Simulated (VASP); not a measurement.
**A series of single points on BaO2**

System: BaO2 (3 atoms in the cell).
Method: Kohn-Sham DFT of a periodic cell, PBE, VASP PAW PBE potentials, recommended, no spin polarisation (VASP 6.6.1).

The 7 runs differ only in the geometry, by an even scaling of the cell at fixed fractional positions. The structure derives from an entry of the Crystallography Open Database.

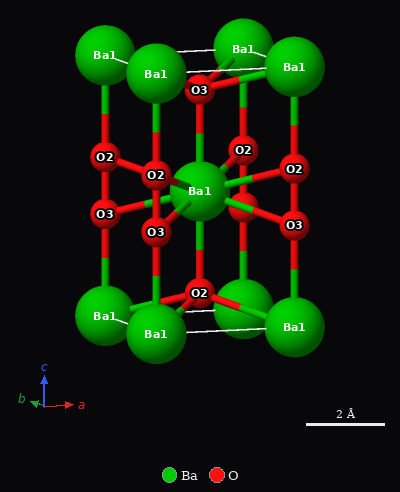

Figure 1. The structure of run 4 (ball-and-stick view of the cell 2 times as large as that of the calculation, set on its symmetry axes, seen slightly off an axis; atoms are numbered from 1 in the order of the input).

## INCAR of run 4
```
SYSTEM = BaO2
ALGO     = Normal         ! electronic algorithm
EDIFF    = 1E-7           ! SCF threshold, eV
ENCUT    = 520            ! plane-wave cutoff, eV
GGA      = PE             ! functional
ISIF     = 2              ! what is computed and relaxed
ISMEAR   = -1             ! smearing method
LASPH    = .TRUE.         ! aspherical terms in the spheres
LCHARG   = .FALSE.        ! write CHGCAR
LREAL    = .FALSE.        ! projectors in reciprocal space
LWAVE    = .FALSE.        ! write WAVECAR
NBANDS   = 18             ! bands
NELM     = 100            ! most SCF steps
PREC     = Accurate       ! precision mode
SIGMA    = 0.05           ! smearing width, eV
```

## KPOINTS of run 4
```
k-points
0
G
  10 10 10
  0 0 0
```

## POSCAR of run 4
```
BaO2
1.0
   -1.9008000000      1.9008000000      3.3893000000
    1.9008000000     -1.9008000000      3.3893000000
    1.9008000000      1.9008000000     -3.3893000000
Ba O
1 2
Direct
    0.0000000000      0.0000000000      0.0000000000
    0.6093000000      0.6093000000      0.0000000000
    0.3907000000      0.3907000000      0.0000000000
```

Command:
```bash
cat potpaw_PBE.64/Ba_sv/POTCAR potpaw_PBE.64/O/POTCAR > POTCAR
mpirun -np 1 vasp_std > vasp.out
```

Run 3 has the same physical settings and fractional positions; its lattice vectors (Å) are:
```
  -1.888043    1.888043    3.366552
   1.888043   -1.888043    3.366552
   1.888043    1.888043   -3.366552
```

## Results, with one run withheld

| run | volume per atom (Å³) | free energy per atom, from the lowest run given (meV) | pressure (GPa) | gap on the mesh (eV) |
| --- | --- | --- | --- | --- |
| 1 | 15.348 | 68.85 | 12.30 | 2.04 |
| 2 | 15.674 | 46.13 | 9.65 | 2.08 |
| 3 | 16.001 | ? | ? | ? |
| 4 | 16.328 | 15.62 | 5.13 | 2.16 |
| 5 | 16.654 | 6.81 | 3.21 | 2.19 |
| 6 | 16.981 | 1.72 | 1.48 | 2.22 |
| 7 | 17.307 | 0.00 | −0.08 | 2.25 |

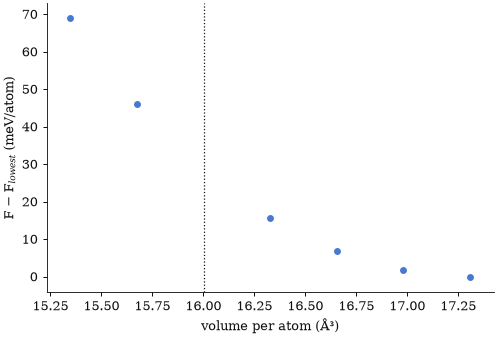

Figure 2. Free energy per atom of the runs given; the dotted line marks run 3.

What should run 3 give?

A cubic polynomial in V^(−2/3) (the Birch–Murnaghan form), fitted to the 6 runs given, misses them by at most 0.02 meV per atom. With x = V^(−2/3) − 0.15519 Å⁻², it reads F = 14.654 + 5045.2 x + 4.3991e+05 x² + 1.04e+06 x³ (meV per atom). At run 3 it gives 28.55 meV per atom, and the run itself gives 28.58. The slope of the fit gives a pressure −dF/dV of 7.44 GPa there, and the run prints 7.27 GPa. The two needn't agree exactly: the fit is approximate, and the printed stress carries an error of its own. The fit has no minimum inside this range. The gap on the mesh goes, without turning, from 2.04 eV in run 1 to 2.25 eV in run 7; run 3 has 2.12 eV. These are gaps of this functional on this mesh, which can miss the band edges; they aren't the measured gap.

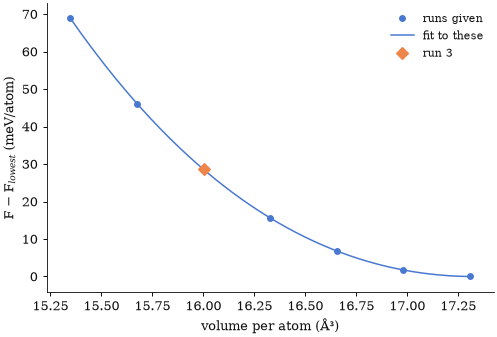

Figure 3. The fit and the withheld run.

## OSZICAR and lines of OUTCAR (run 3)
```
N       E                     dE             d eps       ncg     rms          rms(c)
DAV:   1     0.120111754430E+03    0.12011E+03   -0.11948E+04  3672   0.116E+03
DAV:   2    -0.129684612847E+02   -0.13308E+03   -0.12866E+03  4814   0.244E+02
DAV:   3    -0.188405845460E+02   -0.58721E+01   -0.58415E+01  4518   0.518E+01
DAV:   4    -0.189223468714E+02   -0.81762E-01   -0.81706E-01  4584   0.570E+00
DAV:   5    -0.189242672656E+02   -0.19204E-02   -0.19202E-02  4280   0.669E-01    0.993E+00
DAV:   6    -0.173691448478E+02    0.15551E+01   -0.55788E+00  3808   0.149E+01    0.523E+00
DAV:   7    -0.172928936276E+02    0.76251E-01   -0.19665E-01  4450   0.368E+00    0.250E+00
DAV:   8    -0.172833923851E+02    0.95012E-02   -0.67919E-02  4476   0.245E+00    0.344E-01
DAV:   9    -0.172860925601E+02   -0.27002E-02   -0.91603E-03  4658   0.703E-01    0.126E-01
DAV:  10    -0.172865094392E+02   -0.41688E-03   -0.88631E-04  3992   0.230E-01    0.452E-02
DAV:  11    -0.172866655125E+02   -0.15607E-03   -0.21634E-04  4280   0.116E-01    0.136E-02
DAV:  12    -0.172866720157E+02   -0.65032E-05   -0.19052E-05  5230   0.272E-02    0.415E-03
DAV:  13    -0.172866725424E+02   -0.52675E-06   -0.21447E-06  4332   0.126E-02    0.141E-03
DAV:  14    -0.172866724462E+02    0.96188E-07   -0.15945E-07  3618   0.333E-03
   1 F= -.17286672E+02 E0= -.17286672E+02  d E =-.219460E-10
[... from OUTCAR:]
  free energy    TOTEN  =       -17.28667245 eV
  energy without entropy =      -17.28667245  energy(sigma->0) =      -17.28667245
 E-fermi :   3.7820     XC(G=0): -10.0932     alpha+bet :-12.0115
  free  energy   TOTEN  =       -17.2866724462 eV
  energy  without entropy=      -17.2866724462  energy(sigma->0) =      -17.28667245
```

Wall-clock times with 3 atoms in the input: PBE equation of state (6 runs), 85 s to 2.4 min each; PBE single point, 2.3 min. They ran on one MPI rank of Intel Xeon Platinum 8488C (Sapphire Rapids). Each time covers all that its run computed. The hosts were shared with other jobs.
